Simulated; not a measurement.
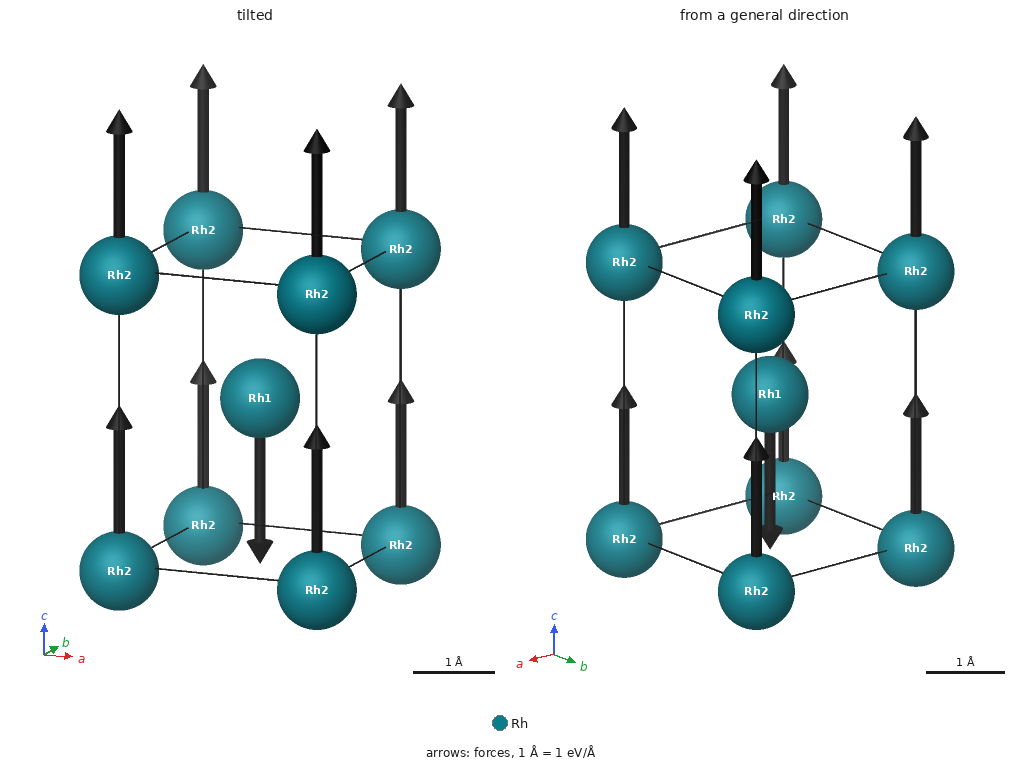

The figure gives a spheres-only picture of the atoms, viewed slightly off an axis and from a general direction. The edges of the simulation cell are marked. The arrows are the computed forces on the atoms.

System: Rh. Method: DFT PBEsol, scalar-relativistic, plane waves, PAW; E_cut = 420 eV, k-point mesh 22×22×16, Gaussian smearing of 0.15 eV, no spin polarisation.

### Judging by the arrows, is the geometry relaxed?

No. The atoms still feel forces of up to about 1.7 eV/Å, far above a usual threshold of 0.01 to 0.03 eV/Å.

### Where is the maximum force, and how large is it?

Rh1 and Rh2, about 1.7 eV/Å.

The structure comes from a structure as deposited in the Crystallography Open Database. The cell was then strained or its atoms displaced on purpose. The program was used for an electronic-structure calculation on it.

Cost: the PBEsol single point behind this (2 atoms in its input) took 12 s on 2 threads of Arm Neoverse V2, with a peak memory of 0.56 GiB. The host was shared with other jobs. The program was a development build.
